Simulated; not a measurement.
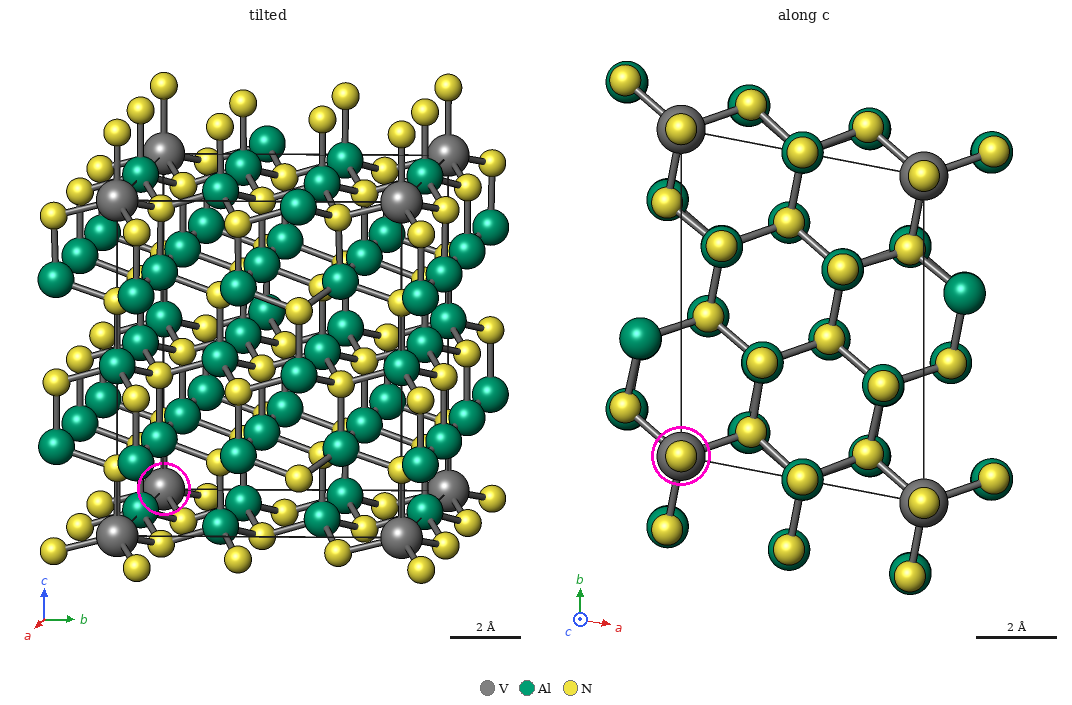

A ball-and-stick rendering, viewed slightly off an axis and along the c axis. The wireframe shows the cell (the run's own, in a reduced setting). The bonded neighbours beyond the faces are included.

Bonds shown: Al–N up to 2.38 Å, N–V up to 2.91 Å (cut-off distances).

The composition is Al$_{23}$VN$_{24}$.

> How many neighbours does Al have, and of what kind?

Four N in a tetrahedral arrangement at about 1.9 Å.

> Which atom does the ring mark, and what are its neighbours?

It is the only vanadium atom in the cell, bonded to four N in a tetrahedral arrangement at about 1.9 to 2.0 Å.

> What kind of network do the bonds form?

The bonds build a three-dimensional framework.

The initial geometry was a structure as deposited in the Crystallography Open Database, repeated into a supercell with a point defect put in. The atoms were relaxed in a fixed cell with the program, DFT, PBE, plane-wave PAW, scalar-relativistic.

At this level of theory the cell isn't at rest (compressed, at 5 GPa), so its distances can differ from those at equilibrium, the more so the softer the solid.

Time and hardware: the run behind this (48 atoms in its input) took 3.5 min (wall time) on 4 threads of Intel Xeon 6975P-C (Granite Rapids), with a peak memory of 3.1 GiB. The host was shared with other jobs. The program was a development build.
